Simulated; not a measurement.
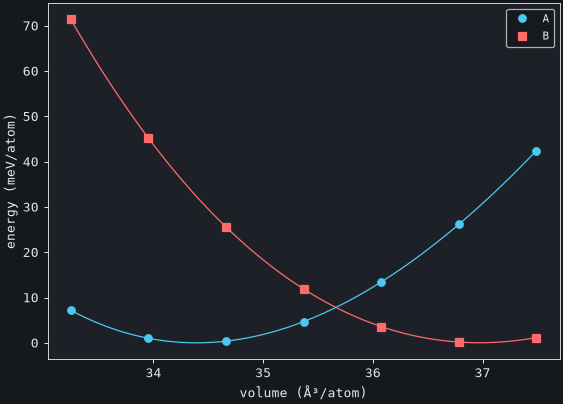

The figure compares two calculations of the energy against volume, each curve from its own zero. The first is for LaBi, space group Fm-3m (No. 225).

The cell holds 2 atoms.

How it was computed, with an electronic-structure code: all-electron LAPW DFT, no spin polarisation; energies at scaled volumes of the given cell, shape and fractions fixed, counted from the fit's minimum, third-order Birch-Murnaghan fit. Level: r2SCAN.

k mesh 7×7×7; occupations Fermi–Dirac; smearing width 0.05 eV; potentials all electron LAPW, scalar relativistic; program settings basis error eV/atom 0.001.

In the second, the level changes from r2SCAN to LDA.

**Which of A and B is the second calculation, and what did the change do?**

A. The equilibrium volume falls from 36.97 to 34.39 Å³/atom (−7.0 %) and the bulk modulus rises from 51.0 to 56.8 GPa (+11 %).

For both, limits of the calculation: spin-orbit coupling left out, heavy elements.

V0 and the bulk modulus come from third-order Birch–Murnaghan fits.

Wall time of the runs with 2 atoms in the input: LDA equation of state, 26 s; r2SCAN equation of state, 39 s. They ran on 2 threads of Arm Neoverse V2. This isn't a like-for-like benchmark. The hosts were shared, and the program was a development build.
